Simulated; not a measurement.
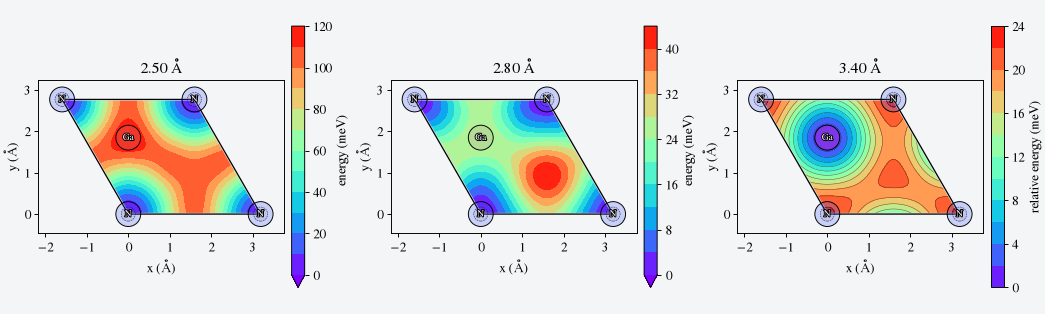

Three maps of one series, each from its own lowest grid point and on its own colour scale; the height changes from map to map. Cu on a GaN(111) slab cut from the F-43m phase, its upper half relaxed before the scan (16 atoms of substrate and one adsorbate in a 2 × 2 cell). Cu is moved over the surface cell at a fixed height above a rigid substrate; the origin of the map has the adsorbate above N9. Places are given modulo a cell vector. The map is drawn in real space over the plane of the surface. The scan uses a 6 × 6 grid. Places are given in fractions of the 1 × 1 surface cell. All energies are given in meV relative to the lowest grid point. At a fixed height the lowest place need not be the adsorption site. Computed with an electronic-structure code, DFT PBE+D3(BJ), scalar-relativistic, plane waves, PAW. Settings: cutoff 420 eV, k-mesh 6×6×1, gaussian smearing 0.05 eV, spin-polarised.

The picture shows filled contours, labelled circles for the atoms of the top layer and small ones for the second layer, the outline of one cell of the plane. Between grid points the surface is interpolated.

The span runs from the lowest to the highest grid point; passes are read from the interpolated surfaces.

| height | lowest grid point | span (meV) | easiest pass (meV) |
| --- | --- | --- | --- |
| 2.50 Å | the top site over a surface N atom | 118 | 104 |
| 2.80 Å | the top site over a surface N atom | 43 | 26 |
| 3.40 Å | the top site over a surface Ga atom | 22 | 19 |

Question: One more map of the series was computed, for the height 3.10 Å. What do you expect for it?

Answer: The computed span is 33 meV, within the range of the others. The lowest grid point is the top site over a surface Ga atom, as for 3.40 Å. The easiest pass out of the lowest well is about 23 meV.

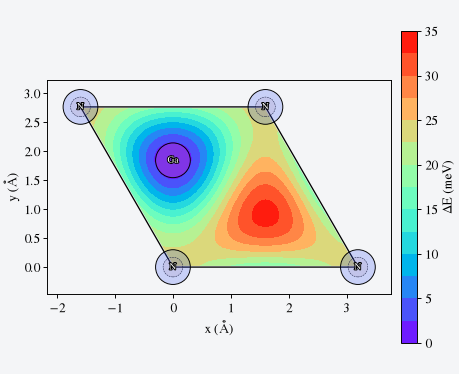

The map for 3.10 Å.

PAW datasets: the set soft_1.

Run times: 4 timed runs behind this (inputs of 17 atoms) took 21 to 23 min of wall time each, on 4 threads of Arm Neoverse V1. Launch command: `dft run input.yaml --threads 4 --pin off --max-ram 12288MiB --backend cpu --events-out ev --progress --plain --runs-dir out`. The hosts were shared, and the program was a development build.
